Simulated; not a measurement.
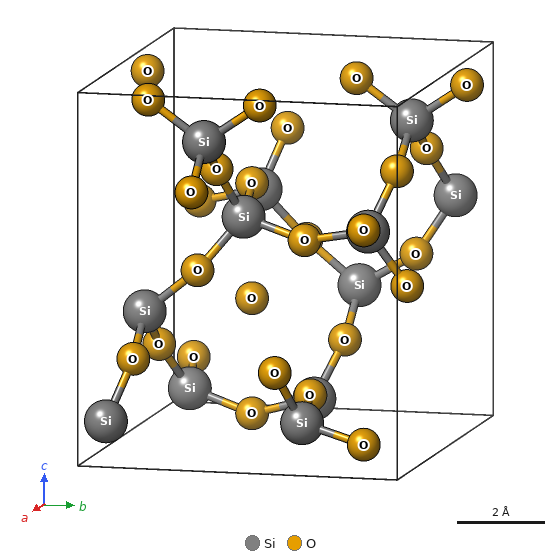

Ball-and-stick drawing of the structure, looking slightly off an axis. Atoms at the boundary of the supercell (the box) are drawn once for each face, edge or corner they touch. The host is SiO2, in a cell of 36 sites, and the cell is neutral.

**What kind of defect was put in?**

An interstitial oxygen atom. It has no bonds drawn to it.

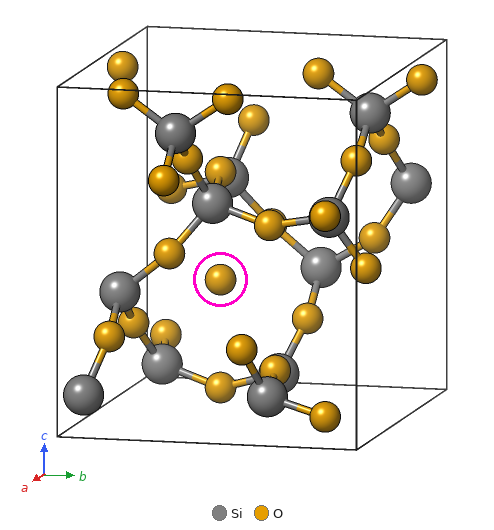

The same cell with a ring at the defect's site.

The atoms were relaxed in the host's cell with the program, DFT PBE, scalar-relativistic, plane waves, PAW.

Timing: the PBE relaxation behind this (37 atoms in its input) took 1.8 min (wall time) on 4 threads of Arm Neoverse V2, with a peak memory of 1.1 GiB. The machine was shared, so the time is rough. The program was a development build.
